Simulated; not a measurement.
# TiMn₂: band-structure calculation (part 2 of 3)

TiMn₂ (P6₃/mmc, 12 atoms in the cell); DFT r2SCAN, scalar-relativistic, plane waves, PAW, spin-polarised; cutoff 500 eV, 12×12×6 k-mesh, Gaussian smearing of 0.1 eV, collinear spins. The structure comes from a database or a generator, so it may or may not be a known phase.

Geometry of the input (Å; fractional positions):
```
4.7307  0.0000  0.0000
-2.3653  4.0969  0.0000
0.0000  0.0000  7.8122
Ti 0.3333  0.6667  0.0631
Ti 0.6667  0.3333  0.5631
Ti 0.3333  0.6667  0.4369
Ti 0.6667  0.3333  0.9369
Mn 0.0000  0.0000  0.0000
Mn 0.0000  0.0000  0.5000
Mn 0.8277  0.6554  0.2500
Mn 0.1723  0.8277  0.7500
Mn 0.3446  0.1723  0.2500
Mn 0.1723  0.3446  0.7500
Mn 0.8277  0.1723  0.2500
Mn 0.6554  0.8277  0.7500
```

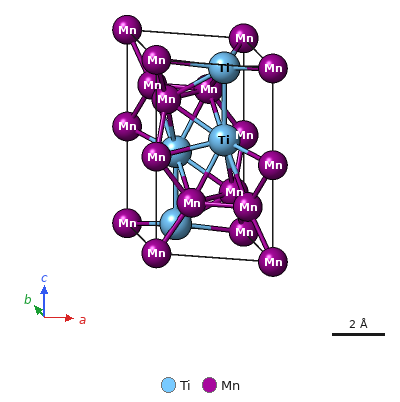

Figure 1. The input geometry (ball-and-stick view of the cell of the calculation, seen slightly off an axis).

Output, continued
```
SCF iter   1: F=—  HF=-41234.318652 eV  |F-HF|=—  |Δ(HF+E_count)|=         —  Δρ=1.04e-1 (↑1.04e-1 ↓4.57e-2)  dr2=8.76e0  dr2_τ=2.55e-1  dr2_m=6.60e0  M=24.937 μB ∫|m|=25.469 μB  β_m=0.98  ethr=3.10e-3  ⟨swp⟩=4.4  Hψ=52143  notcnv=0
Mixer restart at iter 1: flushing history
preconditioner: auto → Kerker (q_TF=auto, 2.776 Å⁻¹)  [metal: Δε(μ)=0.002 eV  Ē_g=6.163 eV  σ=0.100 eV  W_gap=0.01  n_scr=54 (ndim 8)  ℏωp=25.6 eV  f_vac=0.000  D(μ)=18.32/eV (n_scr^D=262)]
spin=Collinear: Kerker preconditioning applied to the charge; magnetization (m = ρ↑ − ρ↓) channel mixes plain (no charge-response kernel on spin).
SCF iter   2: F=—  HF=-41234.736939 eV  |F-HF|=—  |Δ(HF+E_count)|=   4.18e-1  Δρ=3.48e-2 (↑3.48e-2 ↓2.16e-2)  dr2=4.37e0  dr2_τ=3.85e-2  dr2_m=3.60e-1  M=21.752 μB ∫|m|=26.098 μB  β_m=1.00  ethr=3.10e-3  ⟨swp⟩=2.1  Hψ=30292  notcnv=0  defer=1332  κ⁻¹=1.0e0(r=1)
SCF iter   3: F=—  HF=-41239.212257 eV  |F-HF|=—  |Δ(HF+E_count)|=    4.48e0  Δρ=1.98e-2 (↑1.98e-2 ↓1.34e-2)  dr2=2.56e0  dr2_τ=7.46e-3  dr2_m=6.19e-2  M=19.770 μB ∫|m|=26.988 μB  β_m=1.00  ethr=2.60e-3  ⟨swp⟩=2.1  Hψ=21744  notcnv=0  defer=1332  κ⁻¹=7.6e-2(r=2)
SCF iter   4: F=—  HF=-41244.360514 eV  |F-HF|=—  |Δ(HF+E_count)|=    5.15e0  Δρ=1.19e-2 (↑9.81e-3 ↓1.19e-2)  dr2=1.13e0  dr2_τ=4.08e-3  dr2_m=5.56e-2  M=17.940 μB ∫|m|=27.382 μB  β_m=1.00  ethr=1.52e-3  ⟨swp⟩=2.7  Hψ=25273  notcnv=0  defer=1364  κ⁻¹=1.3e-2(r=3)
SCF iter   5: F=—  HF=-41247.211719 eV  |F-HF|=—  |Δ(HF+E_count)|=    2.85e0  Δρ=1.13e-2 (↑1.10e-2 ↓1.13e-2)  dr2=1.99e-1  dr2_τ=4.30e-3  dr2_m=1.31e-1  M=15.221 μB ∫|m|=26.564 μB  β_m=1.00  ethr=6.70e-4  ⟨swp⟩=2.9  Hψ=28454  notcnv=0  defer=1362  κ⁻¹=2.5e-3(r=4)
SCF iter   6: F=—  HF=-41253.446522 eV  |F-HF|=—  |Δ(HF+E_count)|=         —  Δρ=8.79e-2 (↑8.79e-2 ↓6.70e-2)  dr2=9.51e-1  dr2_τ=1.30e-1  dr2_m=8.05e0  M=8.211 μB ∫|m|=18.400 μB  β_m=1.00  ethr=1.18e-4  ⟨swp⟩=2.3  Hψ=29723  notcnv=0  defer=1375
Mixer restart at iter 6: flushing history
SCF iter   7: F=—  HF=-41250.256761 eV  |F-HF|=—  |Δ(HF+E_count)|=    3.19e0  Δρ=1.76e-2 (↑1.76e-2 ↓1.52e-2)  dr2=1.53e0  dr2_τ=3.59e-3  dr2_m=1.20e-2  M=8.583 μB ∫|m|=18.402 μB  β_m=1.00  ethr=2.98e-5  ⟨swp⟩=3.6  Hψ=43527  notcnv=0  defer=1381
SCF iter   8: F=—  HF=-41250.001517 eV  |F-HF|=—  |Δ(HF+E_count)|=   2.55e-1  Δρ=1.04e-2 (↑3.99e-3 ↓1.04e-2)  dr2=2.00e-1  dr2_τ=4.79e-3  dr2_m=5.69e-2  M=8.365 μB ∫|m|=17.715 μB  β_m=1.00  ethr=2.98e-5  ⟨swp⟩=2.4  Hψ=36348  notcnv=0  defer=1415  κ⁻¹=1.0e0(r=1)
SCF iter   9: F=—  HF=-41249.983360 eV  |F-HF|=—  |Δ(HF+E_count)|=   1.82e-2  Δρ=5.05e-3 (↑5.05e-3 ↓4.24e-3)  dr2=4.81e-2  dr2_τ=7.16e-4  dr2_m=2.07e-2  M=8.162 μB ∫|m|=17.052 μB  β_m=1.00  ethr=2.98e-5  ⟨swp⟩=2.5  Hψ=33633  notcnv=0  defer=1419  κ⁻¹=5.1e-2(r=2)
SCF iter  10: F=—  HF=-41249.981231 eV  |F-HF|=—  |Δ(HF+E_count)|=   2.13e-3  Δρ=3.58e-3 (↑3.58e-3 ↓2.27e-3)  dr2=2.13e-2  dr2_τ=2.79e-4  dr2_m=6.13e-3  M=7.984 μB ∫|m|=16.461 μB  β_m=1.00  ethr=2.86e-5  ⟨swp⟩=2.0  Hψ=23875  notcnv=0  defer=1419  κ⁻¹=3.6e-3(r=3)
SCF iter  11: F=—  HF=-41250.009029 eV  |F-HF|=—  |Δ(HF+E_count)|=   2.78e-2  Δρ=1.51e-3 (↑1.51e-3 ↓1.30e-3)  dr2=2.20e-3  dr2_τ=5.36e-5  dr2_m=1.58e-3  M=7.733 μB ∫|m|=15.684 μB  β_m=1.00  ethr=1.27e-5  ⟨swp⟩=2.0  Hψ=32985  notcnv=0  defer=1419  κ⁻¹=3.6e-4(r=4)
SCF iter  12: F=—  HF=-41250.027717 eV  |F-HF|=—  |Δ(HF+E_count)|=   1.87e-2  Δρ=1.22e-3 (↑1.22e-3 ↓9.57e-4)  dr2=1.26e-3  dr2_τ=2.22e-5  dr2_m=1.08e-3  M=7.688 μB ∫|m|=15.625 μB  β_m=1.00  ethr=1.31e-6  ⟨swp⟩=2.0  Hψ=30399  notcnv=0  defer=1419  κ⁻¹=7.8e-5(r=5)
SCF iter  13: F=—  HF=-41250.037011 eV  |F-HF|=—  |Δ(HF+E_count)|=   9.29e-3  Δρ=9.25e-4 (↑9.25e-4 ↓8.87e-4)  dr2=4.11e-4  dr2_τ=1.83e-5  dr2_m=9.57e-4  M=7.644 μB ∫|m|=15.586 μB  β_m=1.00  ethr=7.51e-7  ⟨swp⟩=2.0  Hψ=31074  notcnv=0  defer=1419  κ⁻¹=4.2e-5(r=6)
SCF iter  14: F=—  HF=-41250.039158 eV  |F-HF|=—  |Δ(HF+E_count)|=   2.15e-3  Δρ=7.81e-4 (↑6.62e-4 ↓7.81e-4)  dr2=3.62e-4  dr2_τ=1.23e-5  dr2_m=6.18e-4  M=7.607 μB ∫|m|=15.476 μB  β_m=1.00  ethr=2.45e-7  ⟨swp⟩=2.0  Hψ=30363  notcnv=0  defer=1417  κ⁻¹=1.2e-5(r=7)
SCF iter  15: F=—  HF=-41250.040977 eV  |F-HF|=—  |Δ(HF+E_count)|=   1.82e-3  Δρ=4.73e-4 (↑4.73e-4 ↓3.86e-4)  dr2=2.02e-4  dr2_τ=3.20e-6  dr2_m=1.97e-4  M=7.554 μB ∫|m|=15.257 μB  β_m=1.00  ethr=2.16e-7  ⟨swp⟩=2.3  Hψ=30540  notcnv=0  defer=1419  κ⁻¹=2.5e-6(r=8)
SCF iter  16: F=—  HF=-41250.042407 eV  |F-HF|=—  |Δ(HF+E_count)|=   1.43e-3  Δρ=2.06e-4 (↑2.06e-4 ↓1.46e-4)  dr2=1.01e-4  dr2_τ=1.24e-6  dr2_m=1.70e-5  M=7.510 μB ∫|m|=15.126 μB  β_m=1.00  ethr=1.20e-7  ⟨swp⟩=2.1  Hψ=30998  notcnv=0  defer=1418  κ⁻¹=1.5e-5(r=8)
SCF iter  17: F=—  HF=-41250.042684 eV  |F-HF|=—  |Δ(HF+E_count)|=   2.78e-4  Δρ=1.84e-4 (↑1.84e-4 ↓1.09e-4)  dr2=4.79e-5  dr2_τ=6.67e-7  dr2_m=1.45e-5  M=7.513 μB ∫|m|=15.149 μB  β_m=1.00  ethr=6.00e-8  ⟨swp⟩=2.0  Hψ=30422  notcnv=0  defer=1417  κ⁻¹=6.4e-5(r=8)
SCF iter  18: F=—  HF=-41250.042895 eV  |F-HF|=—  |Δ(HF+E_count)|=   2.11e-4  Δρ=1.09e-4 (↑8.59e-5 ↓1.09e-4)  dr2=1.44e-5  dr2_τ=3.19e-7  dr2_m=7.48e-6  M=7.488 μB ∫|m|=15.076 μB  β_m=1.00  ethr=2.85e-8  ⟨swp⟩=2.5  Hψ=31131  notcnv=0  defer=1422  κ⁻¹=1.0e-4(r=8)
SCF iter  19: F=—  HF=-41250.042939 eV  |F-HF|=—  |Δ(HF+E_count)|=   4.37e-5  Δρ=5.88e-5 (↑5.88e-5 ↓2.09e-5)  dr2=5.86e-6  dr2_τ=5.84e-8  dr2_m=1.30e-6  M=7.498 μB ∫|m|=15.102 μB  β_m=1.00  ethr=8.57e-9  ⟨swp⟩=2.0  Hψ=30561  notcnv=0  defer=1419  κ⁻¹=5.7e-4(r=8)
SCF iter  20: F=—  HF=-41250.042942 eV  |F-HF|=—  |Δ(HF+E_count)|=   3.45e-6  Δρ=1.98e-5 (↑1.95e-5 ↓1.98e-5)  dr2=5.04e-7  dr2_τ=9.79e-9  dr2_m=3.05e-7  M=7.496 μB ∫|m|=15.095 μB  β_m=1.00  ethr=3.49e-9  ⟨swp⟩=2.0  Hψ=30060  notcnv=0  defer=1419  κ⁻¹=2.9e-4(r=8)
SCF iter  21: F=—  HF=-41250.042943 eV  |F-HF|=—  |Δ(HF+E_count)|=   4.22e-7  Δρ=1.20e-5 (↑1.20e-5 ↓8.57e-6)  dr2=2.87e-7  dr2_τ=3.38e-9  dr2_m=5.40e-8  M=7.497 μB ∫|m|=15.098 μB  β_m=1.00  ethr=3.00e-10  ⟨swp⟩=2.0  Hψ=30354  notcnv=0  defer=1416  κ⁻¹=5.2e-4(r=8)
SCF iter  22: F=—  HF=-41250.042944 eV  |F-HF|=—  |Δ(HF+E_count)|=   1.25e-6  Δρ=6.26e-6 (↑5.40e-6 ↓6.26e-6)  dr2=9.92e-8  dr2_τ=1.11e-9  dr2_m=9.28e-9  M=7.497 μB ∫|m|=15.098 μB  β_m=1.00  ethr=1.71e-10  ⟨swp⟩=2.0  Hψ=30175  notcnv=0  defer=1413  κ⁻¹=5.3e-5(r=8)
SCF iter  23: F=—  HF=-41250.042945 eV  |F-HF|=—  |Δ(HF+E_count)|=   7.09e-7  Δρ=4.85e-6 (↑3.55e-6 ↓4.85e-6)  dr2=5.47e-8  dr2_τ=5.26e-10  dr2_m=6.51e-9  M=7.497 μB ∫|m|=15.098 μB  β_m=1.00  ethr=5.90e-11  ⟨swp⟩=2.0  Hψ=30144  notcnv=0  defer=1413  κ⁻¹=1.7e-5(r=8)
SCF iter  24: F=—  HF=-41250.042945 eV  |F-HF|=—  |Δ(HF+E_count)|=   2.45e-7  Δρ=2.16e-6 (↑2.16e-6 ↓1.73e-6)  dr2=6.70e-9  dr2_τ=1.45e-10  dr2_m=2.85e-9  M=7.497 μB ∫|m|=15.097 μB  β_m=1.00  ethr=3.26e-11  ⟨swp⟩=2.0  Hψ=30252  notcnv=0  defer=1413  κ⁻¹=4.8e-6(r=8)
SCF iter  25: F=-41250.042945 eV  HF=-41250.042945 eV  |F-HF|=2.95e-8  |Δ(HF+E_count)|=   1.54e-8  Δρ=3.71e-6 (↑3.71e-6 ↓1.38e-6)  dr2=4.17e-8  dr2_τ=2.24e-10  dr2_m=3.38e-9  M=7.496 μB ∫|m|=15.097 μB  ethr=3.99e-12  ⟨swp⟩=11.0  Hψ=102465  notcnv=0
SCF 1 converged in 25 iterations: F = -41250.042945 eV  dr2 = 4.17e-8
  greatest PAW one-centre occupation: 1.001 electrons in one spin orbital (limit 2), on the Ti atom at site 3 (counted from 0), in its partial waves of l = 1
Symmetry: 8 space group operations
k-points: 172 of 864
Initial density: read from a saved state, or passed on in memory by an earlier SCF of this step, an earlier step, the calling program or the single point that the run made first
Starting moments: Σ|m| = 36 μB on 12 of 12 sites; this step starts from the density that it was given
Initial wavefunctions: those read from a saved state, or passed on in memory by an earlier step or the calling program
iter 1 solved again at ethr=2.48e-11 eV; its pass at ethr=5.95e-7 eV (dr2=4.17e-8 eV) is discarded
SCF iter   1: F=—  HF=-41250.042945 eV  |F-HF|=—  |Δ(HF+E_count)|=         —  Δρ=3.71e-6 (↑3.71e-6 ↓1.38e-6)  dr2=4.17e-8  dr2_τ=2.24e-10  dr2_m=3.38e-9  M=7.496 μB ∫|m|=15.097 μB  ethr=2.48e-11  ⟨swp⟩=1.0  Hψ=156793  notcnv=0
preconditioner: auto → Kerker (q_TF=auto, 2.776 Å⁻¹)  [metal: Δε(μ)=0.003 eV  Ē_g=4.439 eV  σ=0.100 eV  W_gap=0.02  n_scr=54 (ndim 8)  ℏωp=25.6 eV  f_vac=0.000  D(μ)=8.48/eV (n_scr^D=96)]
spin=Collinear: Kerker preconditioning applied to the charge; magnetization (m = ρ↑ − ρ↓) channel mixes plain (no charge-response kernel on spin).
SCF iter   2: F=—  HF=-41250.042945 eV  |F-HF|=—  |Δ(HF+E_count)|=   4.38e-7  Δρ=3.07e-5 (↑3.07e-5 ↓2.58e-5)  dr2=6.98e-6  dr2_τ=2.38e-8  dr2_m=2.62e-8  M=7.497 μB ∫|m|=15.097 μB  β_m=1.20  ethr=2.48e-11  ⟨swp⟩=2.0  Hψ=135170  notcnv=0
SCF iter   3: F=—  HF=-41250.042945 eV  |F-HF|=—  |Δ(HF+E_count)|=   2.63e-7  Δρ=3.10e-5 (↑3.10e-5 ↓1.89e-5)  dr2=3.87e-6  dr2_τ=2.70e-8  dr2_m=9.97e-8  M=7.496 μB ∫|m|=15.097 μB  β_m=1.20  ethr=2.48e-11  ⟨swp⟩=1.3  Hψ=110567  notcnv=0  κ⁻¹=1.0e0(r=1)
SCF iter   4: F=—  HF=-41250.042945 eV  |F-HF|=—  |Δ(HF+E_count)|=   1.62e-7  Δρ=6.76e-6 (↑6.76e-6 ↓4.81e-6)  dr2=2.55e-7  dr2_τ=7.75e-10  dr2_m=2.12e-9  M=7.496 μB ∫|m|=15.097 μB  β_m=1.20  ethr=2.48e-11  ⟨swp⟩=1.0  Hψ=105810  notcnv=0  κ⁻¹=2.7e-2(r=2)
this state was not tested for a lower state beside it, because the mixer in use, unlike msr1, does not test its closes by its own steps (another_mixer; see scf.mixing.algorithm and scf.lower_state_search)
NSCF: frozen V_eff on 93 k-points
NSCF: frozen V_eff on 135 k-points
SCF converged after 25 iterations
Magnetization: 7.4965 μB (87.7482 up, 80.2518 down)
Absolute magnetization: 15.0978 μB (∫|ρ↑−ρ↓|, with the PAW one-centre terms)
Spin contamination: 1.9487 ħ² per cell (⟨S²⟩ above its minimum at these occupations)
Per-site moments (μB) at R_I (Å): [(-0.6450783400892647, 1.1448288527121864), (-0.6450783400892662, 1.1448288527121864), (-0.6450783400892663, 1.1448288527121864), (-0.6450783400892659, 1.1448288527121864), (1.9170256604568003, 0.9941138813823447), (1.9170256604568008, 0.9941138813823446), (1.1903122840593694, 0.9426029851810604), (1.1903122840593694, 0.9426029851810604), (1.1903122840593692, 0.9426029851810604), (1.1903122840593692, 0.9426029851810604), (1.1903122840593703, 0.9426029851810604), (1.1903122840593694, 0.9426029851810604)]
Free energy (F): -41250.042945 eV
Harris-Foulkes:  -41250.042945 eV  (|F-HF|=2.95e-8)
Internal energy: -41250.000562 eV  (E = F + TS)
E sigma→0 (E₀):  -41250.021753 eV
Entropy (-TS):   -0.042383 eV (-3.532 meV/atom)
Fermi energy:    17.558421 eV
--- Per-component energies (eV) ---
  E_band       = -2198.313475
  E_kinetic    = 3558.796644
  E_local      = -17347.187087  (includes V_loc(G=0)·N_el)
  E_nonlocal   = 1932.561760
  E_hartree    = 7285.899575
  E_xc         = -1269.441823
  E_vxc        = -1855.423704  (∫ρ·V_xc dr)
  E_paw        = -14677.483505  (= ΣΔE_a)
  E_vpaw       = -3186.877203  (= ΣTr[D̂ρ^β])
  E_aug_tail   = 0.000322  (compensation charges beyond the density's cutoff)
  E_vtau       = 127.998249  (kinetic-family band-sum trace: ∫τ·v_τ [+ j·A + Jᵃ·Aᵃ] dr)
  E_ewald      = -20729.868273
  E_core_change = -3.278174  (= ΣΔE_core)
  E_smearing   = -0.042383  (= −TS)
  E_closure    = 0.000000  (closes the sum)
  Σ components = -41250.042945   (vs F -41250.042945, Δ=0.00e0)
--- Forces (eV/Å), atoms counted from 1 ---
  atom   1  Ti    -0.00000000    -0.00000000     0.19742960
  atom   2  Ti     0.00000000     0.00000000     0.19742960
  atom   3  Ti    -0.00000000    -0.00000000    -0.19742960
  atom   4  Ti     0.00000000     0.00000000    -0.19742960
  atom   5  Mn     0.00000000    -0.00000000     0.00000000
  atom   6  Mn    -0.00000000    -0.00000000     0.00000000
  atom   7  Mn     0.00000000     0.27978570    -0.00000000
  atom   8  Mn    -0.24230152     0.13989285    -0.00000000
  atom   9  Mn    -0.24230152    -0.13989285    -0.00000000
  atom  10  Mn    -0.00000000    -0.27978570     0.00000000
  atom  11  Mn     0.24230152    -0.13989285     0.00000000
  atom  12  Mn     0.24230152     0.13989285     0.00000000
  max |Σ_I F_I| component: 1.94e-16 eV/Å
--- Stress (GPa, compression-positive) ---
        2.708259      -0.000000      -0.000000
       -0.000000       2.708259      -0.000000
       -0.000000      -0.000000       5.569466
  P = ⅓ Tr σ = 3.6620 GPa (36.620 kbar)
--- Band table (eV; the first three rows and the last of 152) ---
  k-point 0 ↑: bands = ["-65.7122", "-65.6989", "-65.4286", "-65.4151", "-65.2860", "-65.2860", "-65.2860", "-65.2860", "-41.1529", "-41.1350", "-41.0927", "-41.0735", "-33.4369", "-33.2998", "-33.2681", "-33.2681", "-33.2680", "-33.2379", "-33.2379", "-33.0447", "-33.0447", "-33.0227", "-33.0227", "-32.9379", "-32.8965", "-32.7863", "-32.7863", "-32.7274", "-32.7274", "-32.7040", "-32.6358", "-32.6357", "-32.4204", "-32.4204", "-32.4144", "-32.4144", "-16.4191", "-16.4178", "-16.3984", "-16.3984", "-16.3825", "-16.3825", "-16.2515", "-16.2430", "-16.1995", "-16.1995", "-16.1821", "-16.1821", "9.7739", "11.7462", "12.4449", "12.7654", "13.1842", "13.2478", "13.6479", "13.6479", "14.0050", "14.0050", "14.0080", "14.0080", "14.0519", "14.1529", "14.5641", "14.5641", "14.7697", "14.7697", "15.0526", "15.2766", "15.2766", "15.3420", "15.3420", "15.6294", "15.6294", "15.8070", "16.7168", "16.7559", "16.7559", "17.1095", "17.1095", "17.1844", "17.2136", "17.2136", "17.2503", "17.2963", "17.2963", "17.3791", "17.3791", "17.6432", "17.9049", "17.9049", "17.9752", "17.9752", "18.0505", "18.3998", "18.3998", "18.6043", "18.6043", "18.7561", "19.2441", "19.2441", "19.4565", "19.4572", "19.5455", "19.5455", "19.6764", "19.6764", "20.9017", "20.9017", "20.9792", "21.0221", "21.0461", "21.0461", "21.3701", "22.7089"]
  k-point 1 ↑: bands = ["-65.7113", "-65.6999", "-65.4276", "-65.4160", "-65.2860", "-65.2860", "-65.2860", "-65.2860", "-41.1520", "-41.1367", "-41.0909", "-41.0745", "-33.4326", "-33.3318", "-33.2661", "-33.2661", "-33.2399", "-33.2399", "-33.2293", "-33.0436", "-33.0436", "-33.0247", "-33.0247", "-32.9838", "-32.8549", "-32.7818", "-32.7818", "-32.7309", "-32.7309", "-32.7106", "-32.6358", "-32.6357", "-32.4199", "-32.4199", "-32.4148", "-32.4148", "-16.4187", "-16.4175", "-16.3974", "-16.3974", "-16.3836", "-16.3836", "-16.2513", "-16.2439", "-16.1982", "-16.1982", "-16.1832", "-16.1832", "9.8557", "11.4723", "12.4564", "12.7592", "13.1687", "13.5094", "13.6650", "13.6650", "13.9178", "13.9342", "13.9342", "14.0857", "14.0857", "14.2151", "14.5396", "14.5396", "14.7484", "14.7484", "15.1001", "15.1001", "15.1915", "15.5710", "15.5710", "15.7079", "15.7079", "15.8633", "16.6188", "16.6188", "16.6340", "16.9171", "16.9171", "17.1888", "17.2459", "17.2877", "17.2877", "17.3139", "17.3139", "17.3754", "17.4873", "17.4873", "17.8457", "17.8457", "18.0076", "18.0076", "18.2371", "18.5109", "18.5109", "18.6195", "18.6195", "18.9406", "19.2085", "19.2085", "19.4565", "19.4571", "19.5150", "19.5150", "19.6629", "19.6629", "20.3156", "20.8990", "20.8990", "21.0290", "21.0290", "21.2121", "21.6362", "22.7970"]
```

The r2SCAN single point behind this (12 atoms in its input) needed 4.1 min (wall time) on 4 threads of Intel Xeon 6975P-C (Granite Rapids), with a peak memory of 4.6 GiB. The command was `dft run input.yaml --threads 4 --pin off --max-ram 8192MiB --backend cpu --events-out ev --progress --plain --runs-dir out`. The host was shared with other jobs. The program was a development build.
